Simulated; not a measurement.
Mo: geometry relaxation (part 2 of 2)

Mo (slab, 13 atoms in the cell); DFT PBEsol, scalar-relativistic, plane waves, PAW, no spin polarisation; cutoff 420 eV, 9×9×1 k-mesh, Gaussian smearing of 0.1 eV. The structure derives from an entry of the Crystallography Open Database. The input holds or restrains some coordinates. It belongs to a series of runs on one base structure; here: clean surface, atoms relaxed.

Geometry of the input (Å; fractional positions):
```
4.4435  0.0000  0.0000
-2.2217  3.8481  0.0000
0.0000  0.0000  30.8842
Mo 0.6667  0.3333  0.3238
Mo 0.3333  0.6667  0.3532
Mo 0.0000  0.0000  0.3825
Mo 0.6667  0.3333  0.4119
Mo 0.3333  0.6667  0.4413
Mo 0.0000  0.0000  0.4706
Mo 0.6667  0.3333  0.5000
Mo 0.3333  0.6667  0.5294
Mo 0.0000  0.0000  0.5587
Mo 0.6667  0.3333  0.5881
Mo 0.3333  0.6667  0.6175
Mo 0.0000  0.0000  0.6468
Mo 0.6667  0.3333  0.6762
```

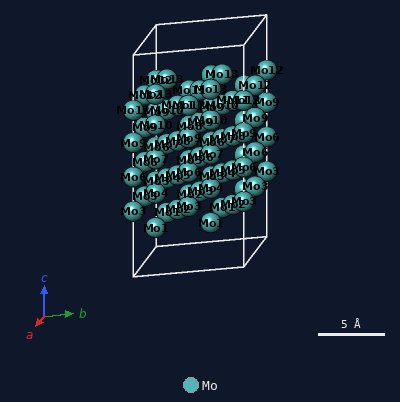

Figure 1. The geometry at step 3 of the log (spheres-only view of the 2 × 2 repeat of the cell, with the vacuum cut short, seen slightly off an axis; atoms are numbered from 1 in the order of the input).

### What the program printed, continued
```
SCF iter   1: F=—  HF=-63659.542006 eV  |F-HF|=—  |Δ(HF+E_count)|=         —  Δρ=7.02e-4  dr2=5.99e-3  ethr=4.86e-5  p=-0.035 e·Å  D=-1.19e-2 V/Å  ΔV_dip=0.37 eV  dr2_dipole=2.16e-4  V_vac-E_F(+/−)=4.06/3.69 eV  ⟨swp⟩=2.0  Hψ=1808  notcnv=0
efield: sawtooth ramp at fractional position 0.9800 (handed on by an earlier solve), width 0.0400; the density the first Hamiltonian is built on has a dipole p = -0.035 e·Å; the dipole correction subtracts the counter field D = -1.19e-2 V/Å, which shifts the + side's vacuum level by +0.37 eV against the − side's; the planar-averaged density in the ramp window peaks in size at 6.8e-6 e/Å³
preconditioner: auto → LDOS  [metal: Δε(μ)=0.013 eV  Ē_g=3.936 eV  σ=0.100 eV  W_gap=0.07  n_scr=112 (ndim 8)  ℏωp=14.3 eV  f_vac=0.556  D(μ)=10.05/eV (n_scr^D=72)  β→1.0]
SCF iter   2: F=—  HF=-63659.541900 eV  |F-HF|=—  |Δ(HF+E_count)|=   1.05e-4  Δρ=4.85e-4  dr2=4.11e-3  ethr=3.29e-6  p=-0.035 e·Å  D=-1.20e-2 V/Å  ΔV_dip=0.37 eV  dr2_dipole=1.22e-5  V_vac-E_F(+/−)=4.06/3.69 eV  ⟨swp⟩=2.0  Hψ=2302  notcnv=0  defer=1
SCF iter   3: F=—  HF=-63659.541613 eV  |F-HF|=—  |Δ(HF+E_count)|=   2.87e-4  Δρ=1.93e-4  dr2=5.17e-4  ethr=2.26e-6  p=-0.034 e·Å  D=-1.17e-2 V/Å  ΔV_dip=0.36 eV  dr2_dipole=1.11e-5  V_vac-E_F(+/−)=4.05/3.69 eV  ⟨swp⟩=2.0  Hψ=1691  notcnv=0  defer=1
SCF iter   4: F=—  HF=-63659.541567 eV  |F-HF|=—  |Δ(HF+E_count)|=   4.64e-5  Δρ=4.12e-5  dr2=2.27e-5  ethr=2.84e-7  p=-0.034 e·Å  D=-1.17e-2 V/Å  ΔV_dip=0.36 eV  dr2_dipole=1.37e-6  V_vac-E_F(+/−)=4.05/3.69 eV  ⟨swp⟩=3.0  Hψ=1901  notcnv=0  defer=1
SCF iter   5: F=—  HF=-63659.542753 eV  |F-HF|=—  |Δ(HF+E_count)|=   1.19e-3  Δρ=1.07e-5  dr2=9.66e-7  ethr=1.25e-8  p=-0.034 e·Å  D=-1.17e-2 V/Å  ΔV_dip=0.36 eV  dr2_dipole=2.48e-8  V_vac-E_F(+/−)=4.05/3.69 eV  ⟨swp⟩=2.8  Hψ=2115  notcnv=0  defer=1
SCF iter   6: F=—  HF=-63659.542754 eV  |F-HF|=—  |Δ(HF+E_count)|=   3.93e-7  Δρ=3.67e-6  dr2=1.00e-7  ethr=5.31e-10  p=-0.034 e·Å  D=-1.16e-2 V/Å  ΔV_dip=0.36 eV  dr2_dipole=3.01e-9  V_vac-E_F(+/−)=4.05/3.69 eV  ⟨swp⟩=2.8  Hψ=2090  notcnv=0  defer=1
SCF iter   7: F=-63659.542754 eV  HF=-63659.542754 eV  |F-HF|=4.91e-8  |Δ(HF+E_count)|=   2.63e-7  Δρ=1.47e-6  dr2=1.87e-8  ethr=5.49e-11  p=-0.034 e·Å  D=-1.16e-2 V/Å  ΔV_dip=0.36 eV  dr2_dipole=1.01e-9  V_vac-E_F(+/−)=4.05/3.69 eV  ⟨swp⟩=10.8  Hψ=5580  notcnv=0
SCF 5 converged in 7 iterations: F = -63659.542754 eV  dr2 = 1.87e-8
relax step   5: F+E_penalty+E_count = -63659.54275387 eV  Δ(F+E_penalty+E_count) = -5.449e-4 eV  max|allowed force component| = 2.851e-2 eV/Å  Δτ_max = 0.0105 Å  (7 SCF iters, accepted)
SCF converged after 7 iterations
Free energy (F): -63659.542754 eV
Harris-Foulkes:  -63659.542754 eV  (|F-HF|=4.91e-8)
Internal energy: -63659.492594 eV  (E = F + TS)
E sigma→0 (E₀):  -63659.517674 eV
Entropy (-TS):   -0.050160 eV (-3.858 meV/atom)
Fermi energy:    5.694690 eV
Dipole field:    D = -0.011607 V/Å  (p = -0.033873 e·Å, saw-weighted, corrected)
Work function:   Φ+ = 4.0499 eV   Φ− = 3.6915 eV
Levels:          The Fermi level and band energies are counted from a zero that moves with the ramp; work functions are not
--- Per-component energies (eV) ---
  E_band       = -3481.376283
  E_kinetic    = 5723.485396
  E_local      = -358839.949591  (includes V_loc(G=0)·N_el)
  E_nonlocal   = 1887.441128
  E_hartree    = 176297.707083
  E_xc         = -2362.266912
  E_vxc        = -2958.174248  (∫ρ·V_xc dr)
  E_paw        = -40871.347045  (= ΣΔE_a)
  E_vpaw       = -1889.527655  (= ΣTr[D̂ρ^β])
  E_aug_tail   = 0.000506  (compensation charges beyond the density's cutoff)
  E_efield     = 0.000197  (sawtooth field / dipole correction)
  E_vefield    = -0.049852  (∫n·V_field dr)
  E_ewald      = 154502.715754
  E_core_change = 2.720891  (= ΣΔE_core)
  E_smearing   = -0.050160  (= −TS)
  E_closure    = 0.000000  (closes the sum)
  Σ components = -63659.542754   (vs F -63659.542754, Δ=0.00e0)
--- Forces (eV/Å), atoms counted from 1 ---
  atom   1  Mo     0.00000000     0.00000000     2.32927112
  atom   2  Mo    -0.00000000     0.00000000     0.11748547
  atom   3  Mo    -0.00000000    -0.00000000    -0.78374839
  atom   4  Mo    -0.00000000    -0.00000000    -0.99027824
  atom   5  Mo    -0.00000000    -0.00000000    -0.34405182
  atom   6  Mo    -0.00000000    -0.00000000    -0.33137948
  atom   7  Mo    -0.00000000     0.00000000     0.00092755
  atom   8  Mo    -0.00000000     0.00000000     0.01445399
  atom   9  Mo     0.00000000    -0.00000000     0.02583398
  atom  10  Mo    -0.00000000     0.00000000    -0.02850954
  atom  11  Mo     0.00000000    -0.00000000    -0.00905684
  atom  12  Mo     0.00000000    -0.00000000     0.01583119
  atom  13  Mo    -0.00000000     0.00000000    -0.01681884
  max |Σ_I F_I| component: 3.99e-5 eV/Å
--- Band table (eV; the first three rows and the last of 12) ---
  k-point 0: bands = ["-55.4467", "-55.3888", "-55.2903", "-55.2439", "-55.2067", "-55.1446", "-55.1108", "-55.0954", "-55.0652", "-55.0114", "-54.9975", "-54.9164", "-54.8194", "-29.9808", "-29.7804", "-29.7739", "-29.7739", "-29.7390", "-29.7390", "-29.7296", "-29.7296", "-29.7046", "-29.6942", "-29.6942", "-29.6358", "-29.6178", "-29.6178", "-29.4673", "-29.4572", "-29.4572", "-29.3437", "-29.3421", "-29.3421", "-29.2911", "-29.1880", "-29.1880", "-29.1292", "-29.0629", "-29.0179", "-29.0179", "-28.9822", "-28.9055", "-28.8739", "-28.8739", "-28.8039", "-28.7551", "-28.7551", "-28.7028", "-28.7028", "-28.6420", "-28.5618", "-28.5618", "-1.2202", "-0.3537", "0.4376", "0.4376", "0.8042", "1.0671", "1.0671", "2.0137", "2.0492", "2.0492", "2.1382", "2.3327", "2.6208", "2.6208", "2.7739", "2.7739", "2.9373", "2.9373", "3.0447", "3.0655", "3.1090", "3.1090", "3.2352", "3.2352", "3.3798", "3.5434", "3.5434", "3.8083", "3.8083", "3.8092", "4.1114", "4.1114", "4.3533", "4.4566", "4.4566", "4.5236", "4.5236", "4.8259", "4.9966", "5.7588", "6.6582", "6.9140", "6.9140", "6.9812", "6.9812", "7.1734", "7.2359", "7.2359", "7.3627", "7.3627", "7.4183", "7.4183", "7.6752", "7.6752", "7.9968", "7.9968", "8.0469", "8.0469"]
  k-point 1: bands = ["-55.4367", "-55.3797", "-55.2836", "-55.2413", "-55.2070", "-55.1480", "-55.1136", "-55.0995", "-55.0669", "-55.0184", "-54.9959", "-54.9214", "-54.8263", "-29.9968", "-29.8825", "-29.8559", "-29.8165", "-29.8032", "-29.7924", "-29.7354", "-29.7069", "-29.6872", "-29.6503", "-29.6419", "-29.6096", "-29.5756", "-29.5578", "-29.4896", "-29.4257", "-29.4069", "-29.3576", "-29.3192", "-29.3052", "-29.2719", "-29.1739", "-29.1699", "-29.1111", "-29.0588", "-29.0112", "-29.0012", "-28.9838", "-28.9185", "-28.8724", "-28.8673", "-28.8066", "-28.7807", "-28.7564", "-28.7273", "-28.7023", "-28.6402", "-28.5952", "-28.5639", "-1.0422", "-0.2066", "0.5441", "0.5628", "0.8442", "1.1401", "1.1664", "1.7305", "1.9088", "2.0701", "2.1176", "2.2406", "2.3307", "2.5328", "2.5496", "2.7087", "2.7794", "2.8633", "2.9052", "2.9679", "3.0775", "3.2668", "3.4500", "3.4958", "3.5422", "3.6402", "3.7302", "3.9212", "3.9856", "4.0374", "4.1082", "4.1531", "4.3143", "4.5572", "4.6169", "4.6226", "4.8257", "4.9102", "5.0496", "5.8068", "6.6057", "6.6904", "6.8263", "6.8522", "6.8971", "7.0348", "7.0696", "7.1834", "7.2529", "7.3495", "7.4382", "7.5361", "7.6178", "7.6428", "7.6873", "7.7977", "7.9831", "8.0137"]
  k-point 2: bands = ["-55.4084", "-55.3540", "-55.2659", "-55.2353", "-55.2086", "-55.1581", "-55.1219", "-55.1115", "-55.0692", "-55.0378", "-54.9907", "-54.9350", "-54.8452", "-30.0453", "-29.9973", "-29.9162", "-29.8913", "-29.8722", "-29.8386", "-29.7740", "-29.7613", "-29.7129", "-29.6189", "-29.6046", "-29.5585", "-29.4972", "-29.4729", "-29.4340", "-29.3686", "-29.3540", "-29.3478", "-29.2592", "-29.2514", "-29.2116", "-29.1791", "-29.1365", "-29.0687", "-29.0299", "-29.0161", "-28.9941", "-28.9632", "-28.9317", "-28.8868", "-28.8700", "-28.8488", "-28.7996", "-28.7610", "-28.7606", "-28.7009", "-28.6660", "-28.6394", "-28.5696", "-0.5410", "0.1975", "0.8539", "0.8702", "0.9601", "1.2614", "1.4119", "1.4565", "1.5381", "1.8480", "1.9455", "2.1252", "2.2937", "2.3002", "2.4488", "2.5461", "2.6240", "2.7086", "2.9013", "2.9717", "3.0371", "3.3135", "3.4890", "3.6542", "3.6697", "3.8562", "3.9571", "3.9999", "4.0126", "4.1034", "4.2898", "4.3679", "4.6906", "4.7282", "4.9461", "5.0177", "5.0584", "5.3313", "5.5125", "6.0024", "6.0756", "6.1964", "6.5492", "6.6085", "6.6876", "6.7886", "6.8694", "6.9591", "6.9984", "7.1418", "7.2440", "7.3523", "7.4627", "7.5492", "7.6088", "7.8167", "7.8219", "7.9251"]
  k-point 11: bands = ["-55.2917", "-55.2639", "-55.2463", "-55.2371", "-55.1991", "-55.1951", "-55.1576", "-55.1377", "-55.1161", "-55.0553", "-54.9774", "-54.9501", "-54.9224", "-30.1596", "-30.0011", "-29.9773", "-29.9387", "-29.8710", "-29.8367", "-29.8202", "-29.8118", "-29.8016", "-29.7892", "-29.6477", "-29.5753", "-29.4564", "-29.4454", "-29.3836", "-29.3242", "-29.2632", "-29.2424", "-29.2268", "-29.1449", "-29.1438", "-29.0934", "-29.0819", "-29.0754", "-29.0282", "-29.0171", "-28.9830", "-28.9326", "-28.9136", "-28.9130", "-28.8403", "-28.8322", "-28.8286", "-28.7798", "-28.7597", "-28.7232", "-28.6753", "-28.6182", "-28.6038", "0.9197", "0.9393", "0.9906", "1.1759", "1.3263", "1.3557", "1.4809", "1.5013", "1.6654", "1.9432", "1.9801", "2.1259", "2.4724", "2.6108", "2.7697", "2.7883", "2.8838", "2.8909", "3.1031", "3.1034", "3.3312", "3.3853", "3.4676", "3.4777", "3.5994", "3.7042", "3.8729", "3.9239", "3.9393", "3.9687", "4.3492", "4.4292", "4.4444", "4.7578", "4.9617", "5.0413", "5.0783", "5.1349", "5.4971", "5.6616", "6.0630", "6.0748", "6.2857", "6.2998", "6.3378", "6.4378", "6.4688", "6.5422", "6.5896", "6.6693", "6.8373", "6.8764", "6.9751", "7.1898", "7.4186", "7.5762", "7.9119", "8.1357"]
--- Relaxed structure (5 steps of the walk, 5 accepted, 0 SCFs on fresh bases) ---
  F+E_penalty+E_count = -63659.54275387 eV   max|allowed force component| = 2.851e-2 eV/Å
  atoms:
    - { symbol: Mo, position: [0.6666666666666667, 0.3333333333333333, 0.323790084] }
    - { symbol: Mo, position: [0.3333333333333334, 0.6666666666666665, 0.3531584034] }
    - { symbol: Mo, position: [2.7372362379975074e-17, -4.5547611240160884e-17, 0.3825267227] }
    - { symbol: Mo, position: [0.6666666666666667, 0.3333333333333333, 0.411895042] }
    - { symbol: Mo, position: [0.3333333333333334, 0.6666666666666665, 0.44126336129999993] }
    - { symbol: Mo, position: [2.7372362379975074e-17, -4.5547611240160884e-17, 0.47063168069999994] }
    - { symbol: Mo, position: [0.6666666666666667, 0.3333333333333333, 0.4998896105142683] }
    - { symbol: Mo, position: [0.3333333333333334, 0.6666666666666665, 0.5292550573701371] }
    - { symbol: Mo, position: [2.7867639920531086e-17, -4.4941386955331216e-17, 0.5594837252845817] }
    - { symbol: Mo, position: [0.6666666666666667, 0.3333333333333333, 0.5875282166675801] }
    - { symbol: Mo, position: [0.3333333333333334, 0.6666666666666665, 0.6206088206333269] }
    - { symbol: Mo, position: [2.507393205089311e-17, -4.836091119499896e-17, 0.6433745981519682] }
    - { symbol: Mo, position: [0.6666666666666667, 0.3333333333333333, 0.6665825915943808] }
```

### Trajectory as extended XYZ (Å, eV, eV/Å), 5 frames, from step=1 to step=5
```
13
Lattice="4.4435 0.0000 0.0000 -2.2217 3.8481 0.0000 0.0000 0.0000 30.8842" Properties=species:S:1:pos:R:3:forces:R:3 step=1 energy=-63659.07617
Mo    2.2217    1.2827   10.0000    0.0000   0.0000   2.4130
Mo    0.0000    2.5654   10.9070    0.0000   0.0000   0.1316
Mo    0.0000    0.0000   11.8140    0.0000   0.0000  -0.9502
Mo    2.2217    1.2827   12.7211    0.0000   0.0000  -0.8973
Mo    0.0000    2.5654   13.6281    0.0000   0.0000  -0.4613
Mo    0.0000    0.0000   14.5351    0.0000   0.0000  -0.1023
Mo    2.2217    1.2827   15.4421    0.0000   0.0000   0.0000
Mo    0.0000    2.5654   16.3491    0.0000   0.0000   0.1023
Mo    0.0000    0.0000   17.2561    0.0000   0.0000   0.4613
Mo    2.2217    1.2827   18.1632    0.0000   0.0000   0.8973
Mo    0.0000    2.5654   19.0702    0.0000   0.0000   0.9502
Mo    0.0000    0.0000   19.9772    0.0000   0.0000  -0.1316
Mo    2.2217    1.2827   20.8842    0.0000   0.0000  -2.4130
13
Lattice="4.4435 0.0000 0.0000 -2.2217 3.8481 0.0000 0.0000 0.0000 30.8842" Properties=species:S:1:pos:R:3:forces:R:3 step=2 energy=-63659.47711
Mo    2.2217    1.2827   10.0000    0.0000   0.0000   2.3681
Mo    0.0000    2.5654   10.9070    0.0000   0.0000   0.1373
Mo    0.0000    0.0000   11.8140    0.0000   0.0000  -0.8656
Mo    2.2217    1.2827   12.7211    0.0000   0.0000  -0.9060
Mo    0.0000    2.5654   13.6281    0.0000   0.0000  -0.3100
Mo    0.0000    0.0000   14.5351    0.0000   0.0000  -0.0957
Mo    2.2217    1.2827   15.4495    0.0000   0.0000   0.0852
Mo    0.0000    2.5654   16.3691    0.0000   0.0000  -0.1030
Mo    0.0000    0.0000   17.2902    0.0000   0.0000   0.3553
Mo    2.2217    1.2827   18.2063    0.0000   0.0000  -0.0720
Mo    0.0000    2.5654   19.1448    0.0000   0.0000   0.5501
Mo    0.0000    0.0000   19.9621    0.0000   0.0000  -0.6582
Mo    2.2217    1.2827   20.6892    0.0000   0.0000  -0.4894
13
Lattice="4.4435 0.0000 0.0000 -2.2217 3.8481 0.0000 0.0000 0.0000 30.8842" Properties=species:S:1:pos:R:3:forces:R:3 step=3 energy=-63659.52973
Mo    2.2217    1.2827   10.0000    0.0000   0.0000   2.3212
Mo    0.0000    2.5654   10.9070    0.0000   0.0000   0.1221
Mo    0.0000    0.0000   11.8140    0.0000   0.0000  -0.7831
Mo    2.2217    1.2827   12.7211    0.0000   0.0000  -1.0248
Mo    0.0000    2.5654   13.6281    0.0000   0.0000  -0.4136
Mo    0.0000    0.0000   14.5351    0.0000   0.0000  -0.4720
Mo    2.2217    1.2827   15.4300    0.0000   0.0000  -0.0491
Mo    0.0000    2.5654   16.3332    0.0000   0.0000  -0.0086
Mo    0.0000    0.0000   17.2535    0.0000   0.0000  -0.0116
Mo    2.2217    1.2827   18.1231    0.0000   0.0000  -0.2066
Mo    0.0000    2.5654   19.1367    0.0000   0.0000  -0.0470
Mo    0.0000    0.0000   19.8097    0.0000   0.0000   0.4799
Mo    2.2217    1.2827   20.5443    0.0000   0.0000   0.0941
13
Lattice="4.4435 0.0000 0.0000 -2.2217 3.8481 0.0000 0.0000 0.0000 30.8842" Properties=species:S:1:pos:R:3:forces:R:3 step=4 energy=-63659.54221
Mo    2.2217    1.2827   10.0000    0.0000   0.0000   2.3239
Mo    0.0000    2.5654   10.9070    0.0000   0.0000   0.1190
Mo    0.0000    0.0000   11.8140    0.0000   0.0000  -0.7848
Mo    2.2217    1.2827   12.7211    0.0000   0.0000  -1.0003
Mo    0.0000    2.5654   13.6281    0.0000   0.0000  -0.3437
Mo    0.0000    0.0000   14.5351    0.0000   0.0000  -0.3453
Mo    2.2217    1.2827   15.4342    0.0000   0.0000   0.0481
Mo    0.0000    2.5654   16.3459    0.0000   0.0000  -0.0160
Mo    0.0000    0.0000   17.2832    0.0000   0.0000  -0.0727
Mo    2.2217    1.2827   18.1379    0.0000   0.0000   0.0216
Mo    0.0000    2.5654   19.1632    0.0000   0.0000   0.0223
Mo    0.0000    0.0000   19.8702    0.0000   0.0000  -0.0526
Mo    2.2217    1.2827   20.5764    0.0000   0.0000   0.0814
13
Lattice="4.4435 0.0000 0.0000 -2.2217 3.8481 0.0000 0.0000 0.0000 30.8842" Properties=species:S:1:pos:R:3:forces:R:3 step=5 energy=-63659.54275
Mo    2.2217    1.2827   10.0000    0.0000   0.0000   2.3293
Mo    0.0000    2.5654   10.9070    0.0000   0.0000   0.1175
Mo    0.0000    0.0000   11.8140    0.0000   0.0000  -0.7837
Mo    2.2217    1.2827   12.7211    0.0000   0.0000  -0.9903
Mo    0.0000    2.5654   13.6281    0.0000   0.0000  -0.3441
Mo    0.0000    0.0000   14.5351    0.0000   0.0000  -0.3314
Mo    2.2217    1.2827   15.4387    0.0000   0.0000   0.0009
Mo    0.0000    2.5654   16.3456    0.0000   0.0000   0.0145
Mo    0.0000    0.0000   17.2792    0.0000   0.0000   0.0258
Mo    2.2217    1.2827   18.1453    0.0000   0.0000  -0.0285
Mo    0.0000    2.5654   19.1670    0.0000   0.0000  -0.0091
Mo    0.0000    0.0000   19.8701    0.0000   0.0000   0.0158
Mo    2.2217    1.2827   20.5869    0.0000   0.0000  -0.0168
```

### Summary

```tsv
quantity	value
outcome	converged under the restraints of the input
electrons treated	182
free energy	−63659.5428 eV
work function, top face	4.05 eV
work function, bottom face	3.69 eV
Fermi energy	5.695 eV
gap on the k-point mesh	none (metallic)
final volume	528.09 Å³
work function (upper face)	4.05 eV
largest force (length of the vector) at the end, held atoms and coordinates included	2.329 eV/Å
hardware	2 threads of Arm Neoverse N1, 98 GiB of memory available, shared host
wall time	7.3 min (CPU time 14 min)
peak memory	1.2 GiB
```
